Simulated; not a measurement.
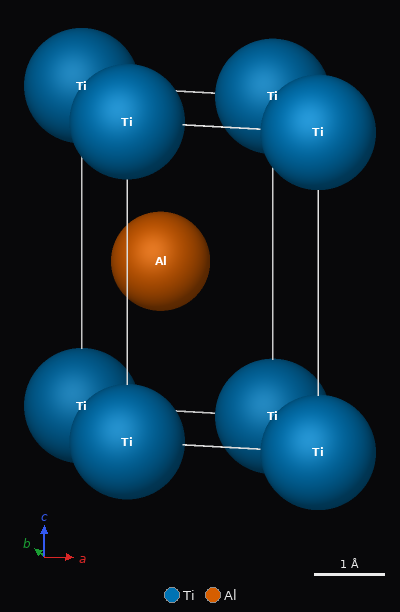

Reference structure: a symmetric starting cell of TiAl. A spheres-only model of the cell of the calculation, seen slightly off an axis.

All numbers below come from DFT PBE, scalar-relativistic, plane waves, PAW. (plane-wave cutoff 420 eV; k-point mesh 18 × 18 × 10; occupations gaussian; smearing width 0.1 eV; no spin polarisation)

Now this is done to it. The cell is strained by −1.0 % along c and −2.5 % across it (volume −5.9 %), the atoms keeping their fractional coordinates. No relaxation follows. The starting cell wasn't computed here and needn't be at equilibrium, so pressure and forces aren't due to the change alone.

**What does the calculation give for the changed structure?**

Some distances before and after: Ti–Ti 2.867 → 2.796 Å, Al–Al 2.867 → 2.796 Å, Al–Ti 2.866 → 2.823 Å. The space group stays P-6m2 (No. 187). The pressure is 7.3 GPa (not all of it need come from the change, since the unchanged cell can be under pressure at this level too). The principal stresses (compression positive) are 5.3 GPa along c and 8.3 GPa across it. All forces vanish by symmetry.

Drawn alike, the variant:

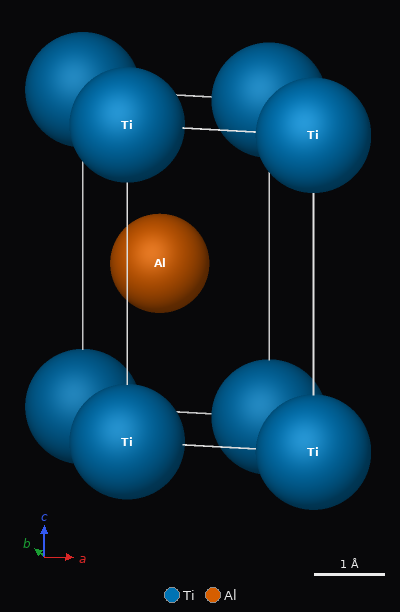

Timing: the PBE single point behind this (2 atoms in its input) took 3.5 s (wall time) on one thread (processor not recorded). The program was a development build.
